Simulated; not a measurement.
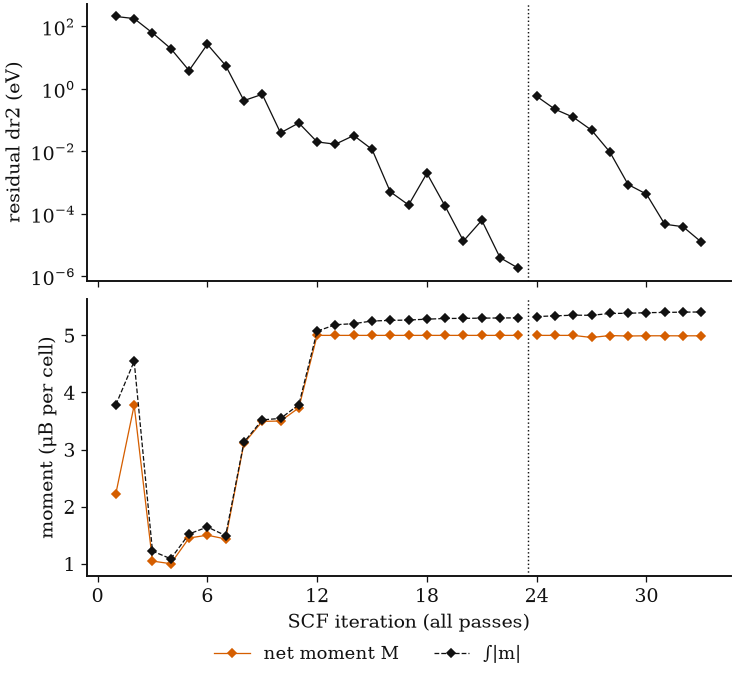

Plot: SCF iterations of a calculation: density residual dr2, magnetic moments. The run: CuTe32W15 (defect cell, 48 atoms in the cell), by the program, DFT PBE+D3(BJ), scalar-relativistic, plane waves, PAW; cutoff 420 eV, 2×2×2 k-mesh, Gaussian smearing of 0.01 eV, collinear spins. Each stretch between dotted lines is the SCF of one geometry step of a relaxation. dr2 is the charge part; the magnetisation has a residual of its own.

It was still iterating, at step 33, when the time limit ended it. There are 2 passes, of 23 and 10 iterations. In pass 2, the residual is still falling at the last step (down to 1.2 × 10⁻⁵). The program keeps the magnetisation out of the quasi-Newton mixer until iteration 16 and then restarts the mixer with it. The residual starts near 200 and ends near 10⁻⁵ eV. The net moment goes from 2.2 to 5.0 μB per cell, with excursions between 1.0 and 5.0 on the way, though in an unconverged run this needn't be final.

The PBE+D3(BJ) relaxation behind this (48 atoms in its input) was stopped at its time limit after 22 min of wall time on 4 threads of Intel Xeon at 2.7 GHz, with a peak memory of 9.4 GiB. The host was shared, so the time is rough. The program was a development build.
